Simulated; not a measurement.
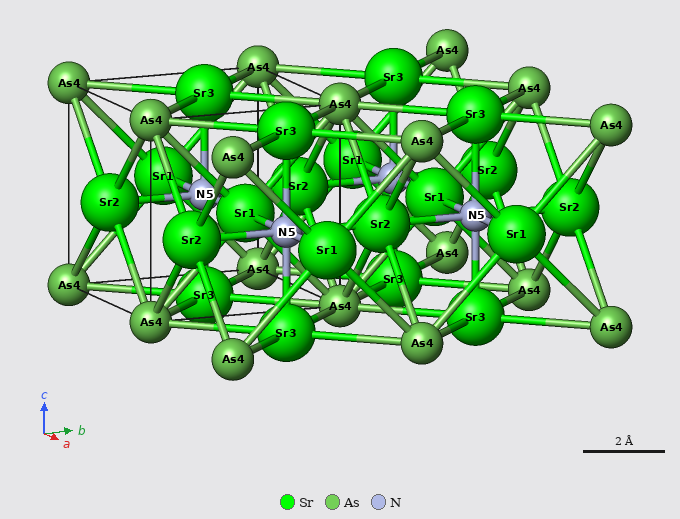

The input geometry (ball-and-stick view of the cell of the calculation, repeated 2 × 2 × 1, seen slightly off an axis; atoms are numbered from 1 in the order of the input). An atom can appear more than once, as a periodic image.

Run report: Sr₃AsN, geometry relaxation (part 1 of 2)

The run: geometry relaxation of Sr₃AsN (5 atoms in the cell). Method and program: DFT, LDA, plane waves, PAW, no spin polarisation.

The structure derives from a Materials Project entry. The geometry comes from this level: PBE. Figures and captions count atoms from 1; the log counts them from 0 in places.

What the program printed:
```
Engine: dft, aarch64-unknown-linux-gnu
Pseudopotentials: kind: paw
Pseudopotential: Sr, paw, valence charge 10, recommended cutoff 420 eV (normal), Sr.paw
Pseudopotential: As, paw, valence charge 15, recommended cutoff 420 eV (normal), As.paw
Pseudopotential: N, paw, valence charge 5, recommended cutoff 420 eV (normal), N.paw
Functional definition: SPW92
  exchange = slater_x
  correlation = pw_c
Crystal: 5 atoms, lattice volume = 133.696 Å³
Basis set: ecut = 420 eV, 2601 PW (Γ)
Bands: 30, of which v1, the nominal top of the filled ones, is band 25 counted from 1 (24 counted from 0)
Symmetry: 48 space group operations
Space group: Pm-3m (ITA 221), of the structure as read, at distance tolerance 5.1e-5 Å
k-points: 10 of 64
Non-local potential: Sr, projectors of the file, l = 0: 3, l = 1: 2, l = 2: 2
Non-local potential: As, projectors of the file, l = 0: 2, l = 1: 2, l = 2: 3, l = 3: 1
Non-local potential: N, projectors of the file, l = 0: 2, l = 1: 2, l = 2: 1
PAW form: soft (Blöchl's): semilocal exchange-correlation on the pseudo side does not see the compensation charge
PAW frozen core: Sr, regenerated for the run's functional, and the local potential with it (the file was generated under x = pbe(κ = 0.804, μ = 0.2195149727645171), c = pbe(β = 0.06672455060314922))
PAW frozen core: As, regenerated for the run's functional, and the local potential with it (the file was generated under x = pbe(κ = 0.804, μ = 0.2195149727645171), c = pbe(β = 0.06672455060314922))
PAW frozen core: N, regenerated for the run's functional, and the local potential with it (the file was generated under x = pbe(κ = 0.804, μ = 0.2195149727645171), c = pbe(β = 0.06672455060314922))
PAW one-centre angular grid: Sr, 110 points (default); XC on 64 Gauss nodes
PAW one-centre angular grid: As, 590 points (default); XC on 64 Gauss nodes
PAW one-centre angular grid: N, 110 points (default); XC on 64 Gauss nodes
Initial density: superposition of atomic densities (neutral atoms: chi_scale 0, normalization atom), corrected by the library's trained network
Initial wavefunctions: pseudopotential atomic-orbital guess
Functional: x = slater, c = lda
SCF iter   1: F=—  HF=-15485.314952 eV  |F-HF|=—  |Δ(HF+E_count)|=         —  Δρ=7.01e-3  dr2=6.84e-2  ethr=1.77e-3  ⟨swp⟩=9.0  Hψ=1579  notcnv=0
preconditioner: auto → Resta (q_TF=auto, 2.316 Å⁻¹)  ε∞=3.0  [insulator: Δε(μ)=0.201 eV  Ē_g=13.109 eV  σ=0.020 eV  W_gap=0.98  n_scr=26 (ndim 8)  ℏωp=18.7 eV  f_vac=0.000  D(μ)=0.04/eV (n_scr^D=0)  ε∞_Penn≈3.0]
SCF iter   2: F=—  HF=-15485.306394 eV  |F-HF|=—  |Δ(HF+E_count)|=   8.56e-3  Δρ=4.11e-3  dr2=2.15e-2  ethr=1.37e-4  ⟨swp⟩=2.9  Hψ=518  notcnv=0  defer=9
SCF iter   3: F=—  HF=-15485.302876 eV  |F-HF|=—  |Δ(HF+E_count)|=   3.52e-3  Δρ=1.68e-3  dr2=2.51e-3  ethr=4.31e-5  ⟨swp⟩=2.5  Hψ=410  notcnv=0  defer=9
SCF iter   4: F=—  HF=-15485.302445 eV  |F-HF|=—  |Δ(HF+E_count)|=   4.31e-4  Δρ=3.50e-4  dr2=1.47e-4  ethr=5.01e-6  ⟨swp⟩=2.2  Hψ=368  notcnv=0  defer=9
SCF iter   5: F=—  HF=-15485.302429 eV  |F-HF|=—  |Δ(HF+E_count)|=   1.59e-5  Δρ=6.83e-5  dr2=7.28e-6  ethr=2.94e-7  ⟨swp⟩=2.0  Hψ=499  notcnv=0  defer=9
SCF iter   6: F=—  HF=-15485.302433 eV  |F-HF|=—  |Δ(HF+E_count)|=   3.99e-6  Δρ=2.40e-5  dr2=5.65e-7  ethr=1.46e-8  ⟨swp⟩=2.0  Hψ=507  notcnv=0  defer=9
SCF iter   7: F=-15485.302433 eV  HF=-15485.302433 eV  |F-HF|=1.47e-8  |Δ(HF+E_count)|=   1.70e-9  Δρ=5.91e-6  dr2=6.30e-8  ethr=2.00e-10  ⟨swp⟩=5.2  Hψ=1155  notcnv=0
SCF 1 converged in 7 iterations: F = -15485.302433 eV  dr2 = 6.30e-8
  greatest PAW one-centre occupation: 0.999 electrons in one spin orbital (limit 2), on the As atom at site 3 (counted from 0), in its partial waves of l = 2
relax step   1: F+E_penalty+E_count = -15485.30243260 eV  Δ(F+E_penalty+E_count) = +0.000e0 eV  max|allowed force component| = 9.519e-29 eV/Å  Δτ_max = 0.0000 Å  P = -3.738 GPa  Ω = 133.696 Å³  (7 SCF iters, dr2 threshold 1.00e-7 eV, accepted)
Crystal: 5 atoms, lattice volume = 118.154 Å³
Basis set: ecut = 420 eV, 2325 PW (Γ)
Initial density: handed on by an earlier stage of this run
Initial wavefunctions: those handed on with the density
iter 1 solved again at ethr=8.49e-4 eV; its pass at ethr=3.10e-3 eV (dr2=4.24e-1 eV) is discarded
SCF iter   1: F=—  HF=-15485.478850 eV  |F-HF|=—  |Δ(HF+E_count)|=         —  Δρ=1.39e-2  dr2=4.28e-1  ethr=8.49e-4  ⟨swp⟩=1.1  Hψ=1732  notcnv=0
preconditioner: auto → Resta (q_TF=auto, 2.364 Å⁻¹)  ε∞=3.2  [insulator: Δε(μ)=0.531 eV  Ē_g=13.286 eV  σ=0.020 eV  W_gap=1.00  n_scr=26 (ndim 8)  ℏωp=19.9 eV  f_vac=0.000  D(μ)=0.00/eV (n_scr^D=0)  ε∞_Penn≈3.2]
SCF iter   2: F=—  HF=-15485.402479 eV  |F-HF|=—  |Δ(HF+E_count)|=   7.64e-2  Δρ=8.84e-3  dr2=9.22e-2  ethr=8.49e-4  ⟨swp⟩=2.9  Hψ=453  notcnv=0
SCF iter   3: F=—  HF=-15485.386233 eV  |F-HF|=—  |Δ(HF+E_count)|=   1.62e-2  Δρ=1.78e-3  dr2=1.01e-2  ethr=1.84e-4  ⟨swp⟩=2.6  Hψ=503  notcnv=0  defer=6
SCF iter   4: F=—  HF=-15485.382644 eV  |F-HF|=—  |Δ(HF+E_count)|=   3.59e-3  Δρ=7.42e-4  dr2=7.26e-4  ethr=2.02e-5  ⟨swp⟩=2.8  Hψ=443  notcnv=0  defer=8
SCF iter   5: F=—  HF=-15485.382524 eV  |F-HF|=—  |Δ(HF+E_count)|=   1.20e-4  Δρ=1.77e-4  dr2=4.72e-5  ethr=1.45e-6  ⟨swp⟩=2.0  Hψ=540  notcnv=0  defer=8
SCF iter   6: F=—  HF=-15485.382502 eV  |F-HF|=—  |Δ(HF+E_count)|=   2.25e-5  Δρ=8.88e-5  dr2=9.10e-6  ethr=9.44e-8  ⟨swp⟩=2.0  Hψ=537  notcnv=0  defer=8
SCF iter   7: F=-15485.382501 eV  HF=-15485.382501 eV  |F-HF|=3.60e-7  |Δ(HF+E_count)|=   5.26e-7  Δρ=1.81e-5  dr2=4.86e-7  ethr=1.00e-9  ⟨swp⟩=3.9  Hψ=1277  notcnv=0
SCF 2 converged in 7 iterations: F = -15485.382501 eV  dr2 = 4.86e-7
relax step   2: F+E_penalty+E_count = -15485.38250093 eV  Δ(F+E_penalty+E_count) = -8.007e-2 eV  max|allowed force component| = 1.671e-30 eV/Å  Δτ_max = 0.0000 Å  P = +3.015 GPa  Ω = 118.154 Å³  energy of the carried Pulay correction = +1.034e-2 eV  (7 SCF iters, dr2 threshold 5.00e-7 eV, accepted)
Crystal: 5 atoms, lattice volume = 124.622 Å³
Basis set: ecut = 420 eV, 2469 PW (Γ)
iter 1 solved again at ethr=2.50e-4 eV; its pass at ethr=3.10e-3 eV (dr2=1.25e-1 eV) is discarded
SCF iter   1: F=—  HF=-15485.452653 eV  |F-HF|=—  |Δ(HF+E_count)|=         —  Δρ=7.27e-3  dr2=1.26e-1  ethr=2.50e-4  ⟨swp⟩=1.0  Hψ=1601  notcnv=0
preconditioner: auto → Resta (q_TF=auto, 2.343 Å⁻¹)  ε∞=3.2  [insulator: Δε(μ)=0.064 eV  Ē_g=13.126 eV  σ=0.020 eV  W_gap=0.66  n_scr=26 (ndim 8)  ℏωp=19.4 eV  f_vac=0.000  D(μ)=1.07/eV (n_scr^D=0)  ε∞_Penn≈3.2]
SCF iter   2: F=—  HF=-15485.433320 eV  |F-HF|=—  |Δ(HF+E_count)|=   1.93e-2  Δρ=2.20e-3  dr2=1.68e-2  ethr=2.50e-4  ⟨swp⟩=2.4  Hψ=387  notcnv=0
SCF iter   3: F=—  HF=-15485.429715 eV  |F-HF|=—  |Δ(HF+E_count)|=   3.61e-3  Δρ=5.49e-4  dr2=1.22e-3  ethr=3.35e-5  ⟨swp⟩=2.7  Hψ=415  notcnv=0
SCF iter   4: F=—  HF=-15485.429386 eV  |F-HF|=—  |Δ(HF+E_count)|=   3.29e-4  Δρ=1.83e-4  dr2=7.30e-5  ethr=2.44e-6  ⟨swp⟩=2.6  Hψ=593  notcnv=0
SCF iter   5: F=—  HF=-15485.429361 eV  |F-HF|=—  |Δ(HF+E_count)|=   2.47e-5  Δρ=9.49e-5  dr2=1.71e-5  ethr=1.46e-7  ⟨swp⟩=2.0  Hψ=547  notcnv=0
SCF iter   6: F=—  HF=-15485.429357 eV  |F-HF|=—  |Δ(HF+E_count)|=   4.36e-6  Δρ=2.64e-5  dr2=7.76e-7  ethr=3.42e-8  ⟨swp⟩=2.0  Hψ=525  notcnv=0
SCF iter   7: F=-15485.429357 eV  HF=-15485.429357 eV  |F-HF|=4.26e-8  |Δ(HF+E_count)|=   3.02e-8  Δρ=5.71e-6  dr2=6.38e-8  ethr=1.00e-9  ⟨swp⟩=4.9  Hψ=1090  notcnv=0
SCF 3 converged in 7 iterations: F = -15485.429357 eV  dr2 = 6.38e-8
relax step   3: F+E_penalty+E_count = -15485.42935683 eV  Δ(F+E_penalty+E_count) = -4.686e-2 eV  max|allowed force component| = 2.932e-30 eV/Å  Δτ_max = 0.0000 Å  P = -0.325 GPa  Ω = 124.622 Å³  energy of the carried Pulay correction = +5.885e-3 eV  (7 SCF iters, dr2 threshold 5.00e-7 eV, accepted)
Crystal: 5 atoms, lattice volume = 123.962 Å³
iter 1 solved again at ethr=1.97e-6 eV; its pass at ethr=3.10e-3 eV (dr2=9.86e-4 eV) is discarded
SCF iter   1: F=—  HF=-15485.430727 eV  |F-HF|=—  |Δ(HF+E_count)|=         —  Δρ=6.37e-4  dr2=9.65e-4  ethr=1.97e-6  ⟨swp⟩=2.7  Hψ=1490  notcnv=0
preconditioner: auto → Resta (q_TF=auto, 2.345 Å⁻¹)  ε∞=3.2  [insulator: Δε(μ)=0.300 eV  Ē_g=13.174 eV  σ=0.020 eV  W_gap=1.00  n_scr=26 (ndim 8)  ℏωp=19.4 eV  f_vac=0.000  D(μ)=0.00/eV (n_scr^D=0)  ε∞_Penn≈3.2]
SCF iter   2: F=—  HF=-15485.430571 eV  |F-HF|=—  |Δ(HF+E_count)|=   1.57e-4  Δρ=4.23e-4  dr2=2.24e-4  ethr=1.93e-6  ⟨swp⟩=2.0  Hψ=380  notcnv=0
SCF iter   3: F=—  HF=-15485.430528 eV  |F-HF|=—  |Δ(HF+E_count)|=   4.30e-5  Δρ=7.06e-5  dr2=1.80e-5  ethr=4.48e-7  ⟨swp⟩=2.0  Hψ=376  notcnv=0
SCF iter   4: F=—  HF=-15485.430522 eV  |F-HF|=—  |Δ(HF+E_count)|=   6.02e-6  Δρ=3.00e-5  dr2=1.89e-6  ethr=3.60e-8  ⟨swp⟩=2.0  Hψ=359  notcnv=0
SCF iter   5: F=-15485.430521 eV  HF=-15485.430521 eV  |F-HF|=1.04e-7  |Δ(HF+E_count)|=   4.90e-7  Δρ=6.81e-6  dr2=8.12e-8  ethr=5.27e-10  ⟨swp⟩=5.0  Hψ=1244  notcnv=0
SCF 4 converged in 5 iterations: F = -15485.430521 eV  dr2 = 8.12e-8
relax step   4: F+E_penalty+E_count = -15485.43052129 eV  Δ(F+E_penalty+E_count) = -1.164e-3 eV  max|allowed force component| = 1.534e-29 eV/Å  Δτ_max = 0.0000 Å  P = -0.024 GPa  Ω = 123.962 Å³  energy of the carried Pulay correction = +6.329e-3 eV  (5 SCF iters, dr2 threshold 2.63e-7 eV, accepted)
Initial wavefunctions: pseudopotential atomic-orbital guess (no wavefunctions were taken with the density)
iter 1 solved again at ethr=4.08e-7 eV; its pass at ethr=3.10e-3 eV (dr2=2.04e-4 eV) is discarded
SCF iter   1: F=—  HF=-15485.426106 eV  |F-HF|=—  |Δ(HF+E_count)|=         —  Δρ=1.68e-4  dr2=6.33e-6  ethr=4.08e-7  ⟨swp⟩=3.8  Hψ=2572  notcnv=0
preconditioner: auto → Resta (q_TF=auto, 2.345 Å⁻¹)  ε∞=3.2  [insulator: Δε(μ)=0.279 eV  Ē_g=13.170 eV  σ=0.020 eV  W_gap=1.00  n_scr=26 (ndim 8)  ℏωp=19.4 eV  f_vac=0.000  D(μ)=0.01/eV (n_scr^D=0)  ε∞_Penn≈3.2]
SCF iter   2: F=—  HF=-15485.426110 eV  |F-HF|=—  |Δ(HF+E_count)|=   4.38e-6  Δρ=8.70e-5  dr2=3.44e-6  ethr=1.27e-8  ⟨swp⟩=2.0  Hψ=541  notcnv=0
SCF iter   3: F=—  HF=-15485.426102 eV  |F-HF|=—  |Δ(HF+E_count)|=   8.14e-6  Δρ=4.50e-5  dr2=5.89e-7  ethr=6.88e-9  ⟨swp⟩=2.0  Hψ=376  notcnv=0
SCF iter   4: F=—  HF=-15485.426102 eV  |F-HF|=—  |Δ(HF+E_count)|=   1.25e-7  Δρ=6.09e-6  dr2=1.61e-8  ethr=1.18e-9  ⟨swp⟩=2.0  Hψ=376  notcnv=0
SCF iter   5: F=—  HF=-15485.426102 eV  |F-HF|=—  |Δ(HF+E_count)|=   1.21e-9  Δρ=1.37e-6  dr2=1.42e-9  ethr=3.21e-11  ⟨swp⟩=2.0  Hψ=543  notcnv=0
SCF iter   6: F=—  HF=-15485.426102 eV  |F-HF|=—  |Δ(HF+E_count)|=  1.04e-10  Δρ=2.38e-7  dr2=7.94e-11  ethr=2.84e-12  ⟨swp⟩=2.1  Hψ=493  notcnv=0
SCF iter   7: F=-15485.426102 eV  HF=-15485.426102 eV  |F-HF|=3.64e-12  |Δ(HF+E_count)|=  1.82e-12  Δρ=4.34e-8  dr2=3.61e-12  ethr=1.00e-12  ⟨swp⟩=4.1  Hψ=1005  notcnv=0
SCF 5 converged in 7 iterations: F = -15485.426102 eV  dr2 = 3.61e-12
relax step   5: F+E_penalty+E_count = -15485.42610195 eV  Δ(F+E_penalty+E_count) = +4.419e-3 eV  max|allowed force component| = 4.437e-30 eV/Å  Δτ_max = 0.0000 Å  P = -0.076 GPa  Ω = 123.962 Å³  stress off target by 7.60e-2 GPa  SCF on the basis re-selected at this cell (its energy is not comparable with the rows above)  (7 SCF iters)
basis re-selected at this cell: Δ(F+E_penalty+E_count) = +4.419e-3 eV, ΔP = -0.052 GPa vs the last step (what re-selecting the basis moved, of the pressure what is left beyond the Pulay correction that the steps carried, after the strain that the cell walked since its last selection, with what the two solves' SCF thresholds leave and, on support functions, any second-order correction that the steps lacked; it is no measure of the basis error at this ecutwfc). This SCF's stress stands 7.60e-2 GPa from its target on what of the cell is left free (relax.cell.stress_tol is 5.00e-2 GPa) and its largest allowed force component is 4.44e-30 eV/Å (relax.f_tol is 5.00e-3 eV/Å): not within both, so this SCF does not close the relaxation
Crystal: 5 atoms, lattice volume = 123.803 Å³
iter 1 solved again at ethr=1.19e-7 eV; its pass at ethr=3.10e-3 eV (dr2=5.93e-5 eV) is discarded
SCF iter   1: F=—  HF=-15485.426258 eV  |F-HF|=—  |Δ(HF+E_count)|=         —  Δρ=1.56e-4  dr2=5.78e-5  ethr=1.19e-7  ⟨swp⟩=2.3  Hψ=1465  notcnv=0
preconditioner: auto → Resta (q_TF=auto, 2.346 Å⁻¹)  ε∞=3.2  [insulator: Δε(μ)=0.281 eV  Ē_g=13.172 eV  σ=0.020 eV  W_gap=1.00  n_scr=26 (ndim 8)  ℏωp=19.5 eV  f_vac=0.000  D(μ)=0.01/eV (n_scr^D=0)  ε∞_Penn≈3.2]
SCF iter   2: F=—  HF=-15485.426246 eV  |F-HF|=—  |Δ(HF+E_count)|=   1.14e-5  Δρ=1.04e-4  dr2=1.35e-5  ethr=1.16e-7  ⟨swp⟩=2.0  Hψ=380  notcnv=0
SCF iter   3: F=—  HF=-15485.426247 eV  |F-HF|=—  |Δ(HF+E_count)|=   1.27e-6  Δρ=1.73e-5  dr2=1.06e-6  ethr=2.71e-8  ⟨swp⟩=2.0  Hψ=376  notcnv=0
SCF iter   4: F=—  HF=-15485.426247 eV  |F-HF|=—  |Δ(HF+E_count)|=   3.57e-7  Δρ=7.25e-6  dr2=1.12e-7  ethr=2.13e-9  ⟨swp⟩=2.0  Hψ=351  notcnv=0
SCF iter   5: F=-15485.426247 eV  HF=-15485.426247 eV  |F-HF|=9.31e-9  |Δ(HF+E_count)|=   2.70e-8  Δρ=1.87e-6  dr2=6.42e-9  ethr=2.89e-11  ⟨swp⟩=5.0  Hψ=1243  notcnv=0
SCF 6 converged in 5 iterations: F = -15485.426247 eV  dr2 = 6.42e-9
relax step   6: F+E_penalty+E_count = -15485.42624711 eV  Δ(F+E_penalty+E_count) = -1.452e-4 eV  max|allowed force component| = 5.680e-30 eV/Å  Δτ_max = 0.0000 Å  P = -0.002 GPa  Ω = 123.803 Å³  energy of the carried Pulay correction = +1.063e-4 eV  (5 SCF iters, dr2 threshold 1.44e-8 eV, accepted)
iter 1 solved again at ethr=4.48e-7 eV; its pass at ethr=3.10e-3 eV (dr2=2.24e-4 eV) is discarded
```

Timing: the LDA relaxation behind this (5 atoms in its input) took 4.1 s of wall time on 4 threads of Arm Neoverse V2, with a peak memory of 0.41 GiB. Command: `dft run input.yaml --threads 4 --pin off --max-ram 5529MiB --backend cpu --events-out ev --progress --plain --runs-dir out`. The host was shared, so the time is rough. The program was a development build.
